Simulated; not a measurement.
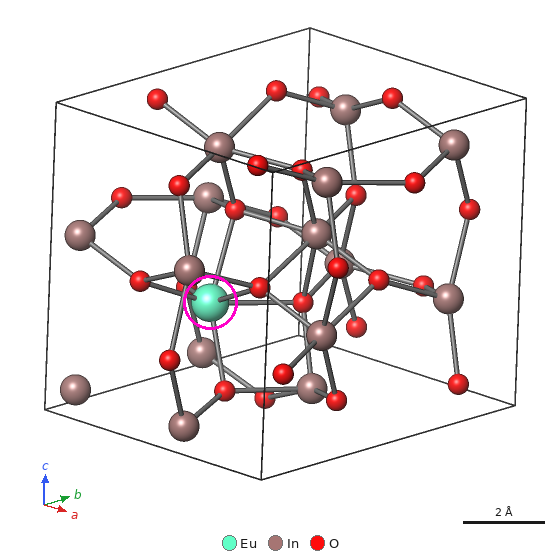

Crystal structure, ball-and-stick style, seen from a general direction. Thin lines show the supercell, with boundary atoms drawn in all their periodic places. The host is In2O3, in a cell of 40 sites, and the cell is neutral. A ring marks the defect's site.

### What imperfection does the supercell contain?

Europium on an indium site (a substitutional impurity). It is bonded to six O at about 2.2 to 2.4 Å.

The atoms were relaxed in the host's cell with DFT PBE+U, scalar-relativistic, plane waves, PAW.

The PBE+U relaxation behind this (40 atoms in its input) needed 1.8 min on 8 threads of Arm Neoverse V1, with a peak memory of 2.6 GiB. The machine was shared, and the program was a development build.
